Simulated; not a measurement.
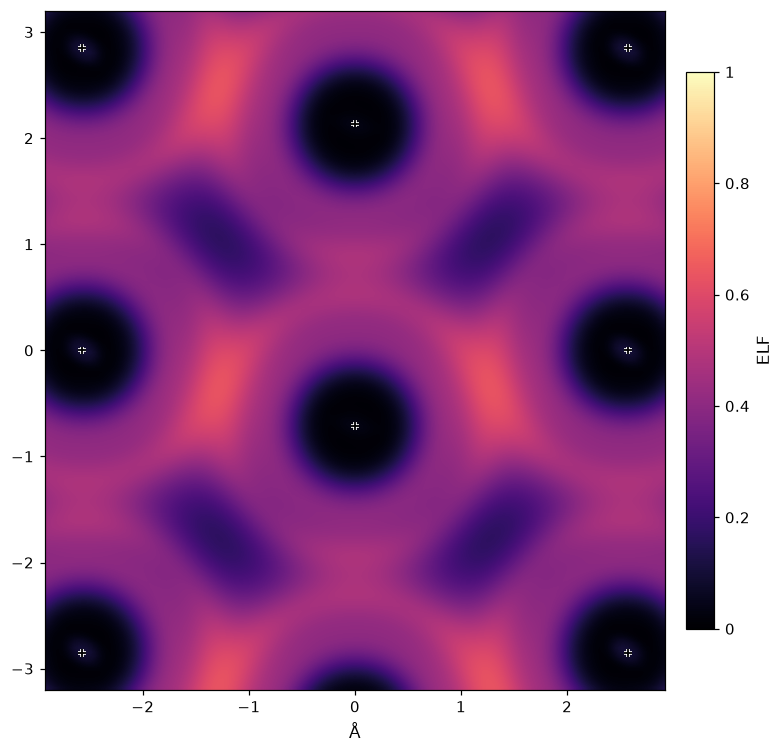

The electron localisation function on a plane through atoms (crosses mark nuclei in the plane).

Computed with Kohn-Sham DFT of a periodic cell, PBEsol, built-in PAW.

Candidates:
A. Ge, a = 5.15 Å, b = 5.15 Å, c = 2.85 Å, α = 90.00°, β = 90.00°, γ = 90.00°. Space group I4₁/amd; a structure from a database of computed crystals, not necessarily the ambient phase; computed pressure about −2 GPa in this cell.
B. ScSi, a = 3.99 Å, b = 9.91 Å, c = 3.67 Å, α = 90.00°, β = 90.00°, γ = 90.00°. Space group Cmcm; a structure from a database of computed crystals, not necessarily the ambient phase; computed pressure about −3 GPa in this cell.
C. AgClO4, a = 4.98 Å, b = 4.98 Å, c = 6.75 Å, α = 90.00°, β = 90.00°, γ = 90.00°. Space group I-42m; not relaxed (largest force 1.2 eV/Å); computed pressure about 3 GPa in this cell.

### Which system is this?

Candidate A: Ge on the (010) plane of the conventional cell, which holds Ge. Ge–Ge (2.67 Å): the ELF peaks at about 0.65 between the atoms. Ge–Ge (2.85 Å): the ELF is about 0.45 at the midpoint.

Run times: 3 timed runs behind this (PBEsol single point; inputs of 2 to 6 atoms) took 0.97 to 10 s of wall time each, on 1 to 2 threads of Intel Xeon 6975P-C (Granite Rapids) or Intel Xeon at 2.3 GHz. The hosts were shared, and the program was a development build.
